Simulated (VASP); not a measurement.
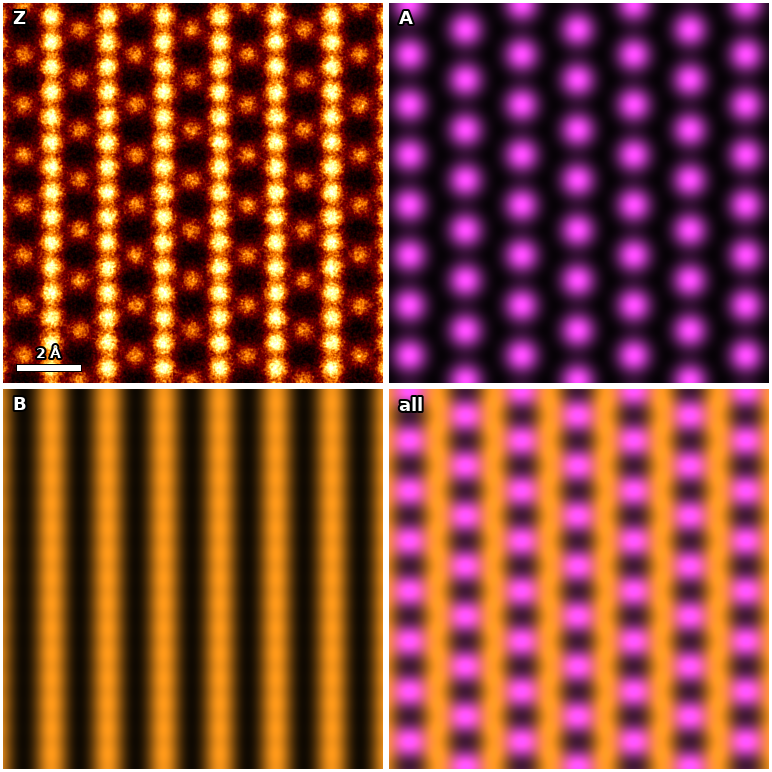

CaNi$_{2}$ (Fd-3m, No. 227) along [210]. Panel Z: Simulation: incoherent imaging, intensity Z^1.7 per atom, probe width 0.56 Å, thin sample. The probe carries 15 % of its weight in a tail 2.5 times as wide. Shot noise was added. The other panels are simulated element maps (the number of atoms of one element along the beam, blurred by 0.9 Å; each on its own scale, no channelling); the last overlays them. Structure used: the geometry relaxed with VASP Kohn-Sham DFT of a periodic cell, revTPSS, VASP PAW PBE potentials, recommended (VASP).

```cif
data_structure
_symmetry_space_group_name_H-M 'Fd-3m:1'
_symmetry_Int_Tables_number 227
_cell_length_a 7.0843
_cell_length_b 7.0843
_cell_length_c 7.0843
_cell_angle_alpha 90.000
_cell_angle_beta 90.000
_cell_angle_gamma 90.000
_cell_volume 355.55
loop_
_atom_site_label
_atom_site_type_symbol
_atom_site_symmetry_multiplicity
_atom_site_Wyckoff_symbol
_atom_site_fract_x
_atom_site_fract_y
_atom_site_fract_z
_atom_site_occupancy
Ni1 Ni 16 d 0.87500 0.87500 0.62500 1
Ca1 Ca 8 a 0.25000 0.75000 0.75000 1
```

Which element does each lettered map show?

Answer. A: Ca, B: Ni. The projected cell (1.58 × 3.54 Å, 90°) holds 6 columns: 4 of Ni and 2 of Ca. No column is shared by two of the mapped elements.

Cost: the revTPSS cell relaxation behind this (6 atoms in its input) needed 22 min on one MPI rank of Intel Xeon 6975P-C (Granite Rapids). Launch command: `mpirun -np 1 vasp_std > vasp.out`. The host was shared, so the time is rough.
